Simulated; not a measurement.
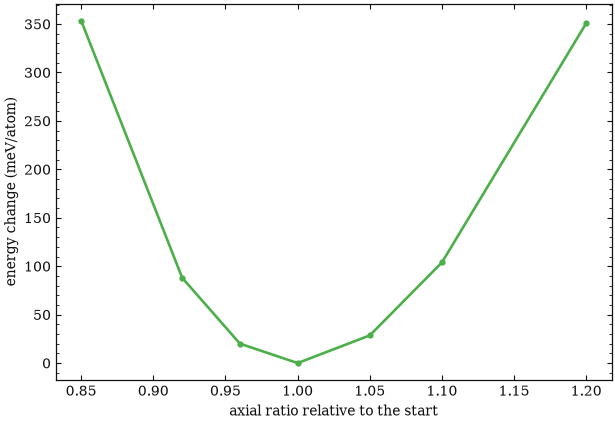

The figure shows the energy change against relative axial ratio.

Calculation: deformation of a crystal at fixed volume, lengths along the axis scaled against those across it, fractional coordinates fixed, by plane-wave density functional theory with PAW datasets, free energies less that of the undisturbed cell, pressure positive in compression; scalar-relativistic. Level: r2SCAN, no spin polarisation.

For which of these solids was it computed?
A. TaN, P-62m (No. 189), 11.4 Å³/atom, path axial
B. TiAl, Pm-3m (No. 221), 16.1 Å³/atom, path trigonal
C. Ag, P6_3/mmc (No. 194), 17.8 Å³/atom, path axial

A, TaN: energy change from 0 meV/atom to 354 meV/atom. The others give: Ag, energy change from 0 meV/atom to 236 meV/atom; TiAl, energy change from 0 meV/atom to 5895 meV/atom.

For Ag, limits of the calculation: reference crystal is not relaxed; the atomic fractions, and in a volume scan the shape, are frozen while scaling, which makes layered, chain and framework solids too stiff.

For TaN, limits of the calculation: the atomic fractions, and in a volume scan the shape, are frozen while scaling, which makes layered, chain and framework solids too stiff.

For TiAl, limits of the calculation: atoms far too close at some points of the scan; reference crystal is not relaxed.

Time and hardware: 27 of the runs behind this (r2SCAN single point; inputs of 2 to 6 atoms) took 16 to 96 s of wall time each (median 66 s), on one thread of Arm Neoverse V2 or Intel Xeon at 2.5 GHz (Skylake/Cascade Lake). Launch command: `dft run input.yaml --threads 1 --pin off --max-ram 2560MiB --backend cpu --events-out ev --progress --plain --runs-dir out`. The hosts were shared, and the program was a development build.
